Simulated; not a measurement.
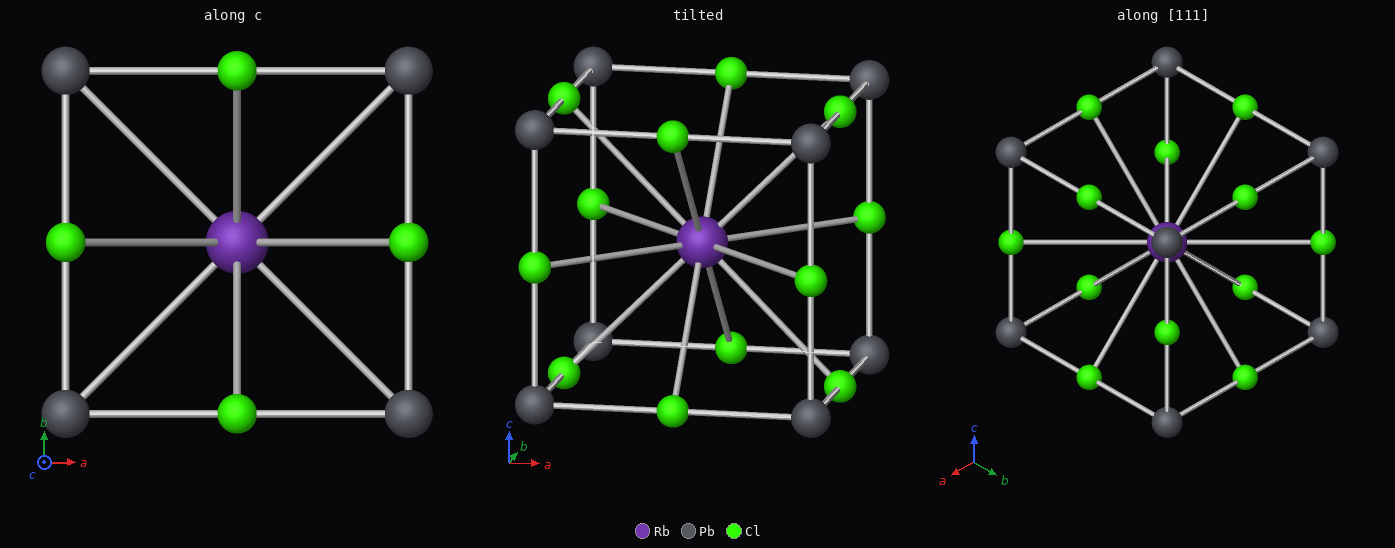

Drawn in the ball-and-stick manner and seen along the c axis, slightly off an axis and along [111]. Atoms at the boundary of the conventional unit cell (the box) are drawn once for each face, edge or corner they touch.

The cell is given by a = 5.58 Å, b = 5.58 Å, c = 5.58 Å, α = 90.00°, β = 90.00°, γ = 90.00°.

Read off the composition.

RbPbCl3. The cell holds 1 Rb, 1 Pb, 3 Cl, counting shared atoms by their share.

State the space group and its number.

Pm-3m (No. 221), with Rb on 1b, Pb on 1a and Cl on 3d.

Identify the structure type.

Cubic perovskite.

Give the coordination environment of Rb.

Each Rb has twelve Cl in a cuboctahedral arrangement at about 3.9 Å.

What kind of network do the bonds form?

The bonds build a three-dimensional framework.

The initial geometry was a structure listed in the Materials Project. The cell was then strained or its atoms displaced on purpose. It went into a calculation with the program.

The PBE single point behind this (5 atoms in its input) took 1.4 s (wall time) on 4 threads of Arm Neoverse V1, with a peak memory of 0.47 GiB. The host was shared, so the time is rough. The program was a development build.
